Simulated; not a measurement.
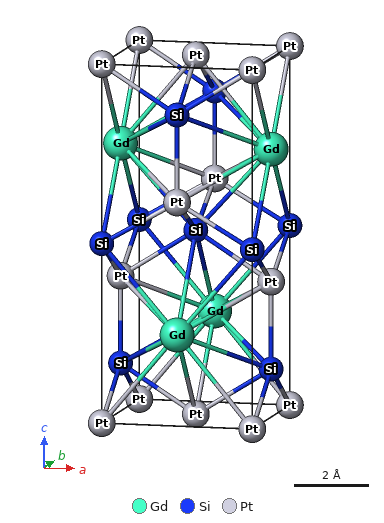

The image is a ball-and-stick drawing of a crystal, viewed slightly off an axis. Thin lines show the conventional unit cell, with boundary atoms drawn in all their periodic places. Cell: a = 4.22 Å, b = 4.22 Å, c = 9.89 Å, α = 90.00°, β = 90.00°, γ = 90.00°.

The cell started as a structure as deposited in the Crystallography Open Database. The cell was then strained or its atoms displaced on purpose. A calculation with the program used it as input.

Q: Describe the crystal.

A: The stoichiometry is GdSi2Pt2. The symmetry is that of Pmm2 (No. 25), on a primitive orthorhombic lattice. With Z = 2, the cell contains 2 Gd, 4 Si, 4 Pt.

Computational set-up: DFT PBE, scalar-relativistic, plane waves, PAW, a kinetic-energy cutoff of 420 eV, the zone sampled with 6×6×4 points, Gaussian smearing of 0.05 eV, collinear spins.

Q: Which atoms carry magnetic moments in this run, and how do they order?

A: The state reached is ferromagnetic. Sizes: Gd 7.0 μB; net moment 14.4 μB in the run's cell of 10 atoms.

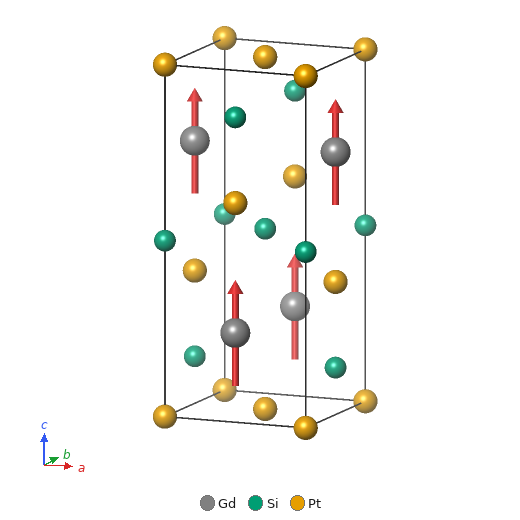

Site moments above 0.25 μB as arrows, small induced ones on non-metal atoms left out (red along the largest or up, blue against, purple across). The run's cell of 10 atoms is drawn.

Q: Metal or not?

A: No gap: in this calculation bands cross the Fermi level.

Q: Does this geometry sit at a stationary point of the energy?

A: No. The largest force is 1.08 eV/Å, on Si. The pressure is 0.2 GPa. The stress isn't hydrostatic: its largest component is 1.2 GPa in size.

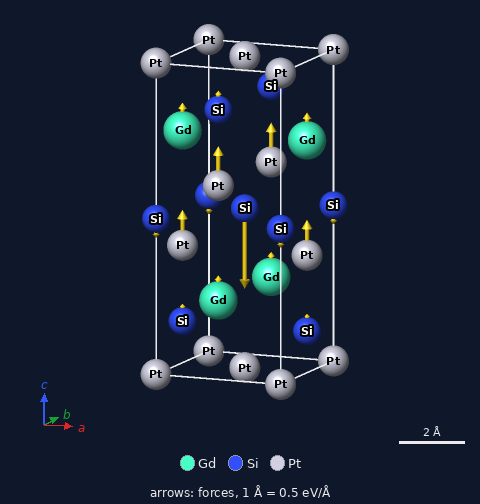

The forces as arrows. The run's cell of 10 atoms is drawn.

Time and hardware: the PBE single point behind this (10 atoms in its input) needed 50 s on 4 threads of Arm Neoverse V2, with a peak memory of 1.2 GiB. Command: `dft run input.yaml --threads 4 --pin off --max-ram 8192MiB --backend cpu --events-out ev --progress --plain --runs-dir out`. The host was shared with other jobs. The program was a development build.
